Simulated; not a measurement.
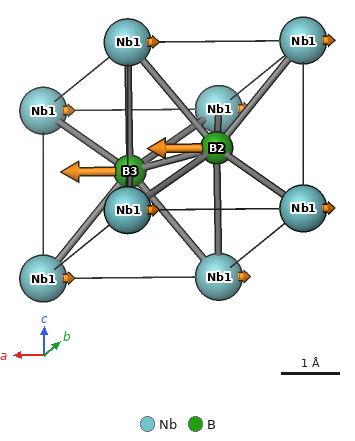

The lowest optical mode of solid NbB$_{2}$, space group P6/mmm (No. 191), at the zone centre. Displacements are drawn as orange arrows; their common scale and sign are arbitrary. The picture is a ball-and-stick view of the cell of the calculation, seen from a free direction.

Level of theory: DFT LDA, scalar-relativistic, plane waves, PAW. Settings: plane-wave cutoff 420 eV; k-point mesh 18 × 18 × 12; occupations fermi dirac; smearing width 0.15 eV; no spin polarisation.

The frequencies depend somewhat on the k-mesh and the smearing.

Q: Is this crystal at a minimum with respect to the drawn distortion?

A: Yes: this softest mode has a real frequency, and so have all others here. That speaks for this wave vector alone: the rest of the zone wasn't checked in this run. This is the E₁u mode (doubly degenerate; one member of the set is drawn) at 13.0 THz, the lowest optical level, infrared-active by symmetry. The B sublattice moves against the Nb sublattice, along a; the kinetic energy is shared as B 81 %, Nb 19 %. The crystal is a metal, so free carriers screen the infrared response.

Cost: the LDA phonon run behind this needed 45 s of wall time on one thread of Intel Xeon 6975P-C (Granite Rapids), with a peak memory of 1.1 GiB. The command was `dft run input.yaml --threads 1 --pin off --max-ram 3072MiB --backend cpu --events-out ev --progress --plain --runs-dir out`. The host was shared, and the program was a development build.
